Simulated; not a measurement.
System: Al₃Ni₂, space group P-3m1 (No. 164).

Structure:
```yaml
crystal:
  lattice:
    - [4.00310, 0.00000, 0.00000]
    - [-2.00160, 3.46680, 0.00000]
    - [0.00000, 0.00000, 4.85950]
  atoms:
    - { symbol: Al, position: [0.00000, 0.00000, 0.00000] }
    - { symbol: Al, position: [0.33333, 0.66667, 0.64780] }
    - { symbol: Al, position: [0.66667, 0.33333, 0.35220] }
    - { symbol: Ni, position: [0.33333, 0.66667, 0.14560] }
    - { symbol: Ni, position: [0.66667, 0.33333, 0.85440] }
```

Method: volume, enthalpy and cell of a crystal along a series of hydrostatic pressures at zero temperature, keeping its symmetry; changes are against the given cell; the k mesh follows the cell and the gap; plane waves with PAW datasets, Γ-centred k mesh. Level: PBEsol, no spin polarisation.

- wave cutoff: 420 eV
- occupations: Gaussian
- k mesh at zero pressure: 12×12×8
- smearing width at zero pressure: 0.1 eV

Predict the volume change against applied pressure. The applied pressure takes the values −3, 0, 3, 8, 15, 30, 60 GPa.

The volume change falls from 2.22 % at applied pressure −3 GPa to −22.02 % at 60 GPa. The solid is metallic at every point.

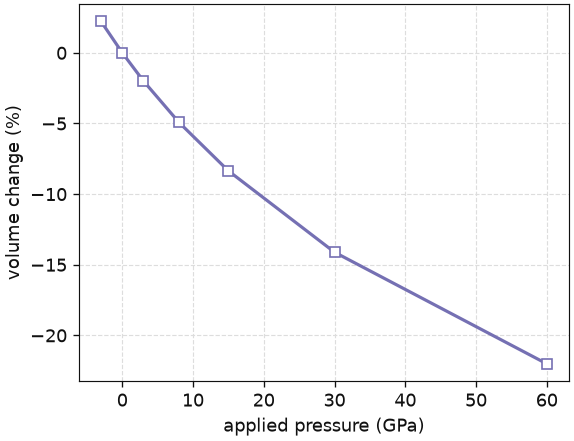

Keep in mind: no spin polarisation, a magnetic state may lie lower.

Run times: 7 timed runs behind this (inputs of 5 atoms) took 46 to 63 s of wall time each (median 50 s), on one thread of Arm Neoverse V2. Of these: PBEsol cell relaxation, 57 s. Launch command: `dft run input.yaml --threads 1 --pin off --max-ram 2560MiB --backend cpu --events-out ev --progress --plain --runs-dir out`. The hosts were shared, so the times are rough. The program was a development build.
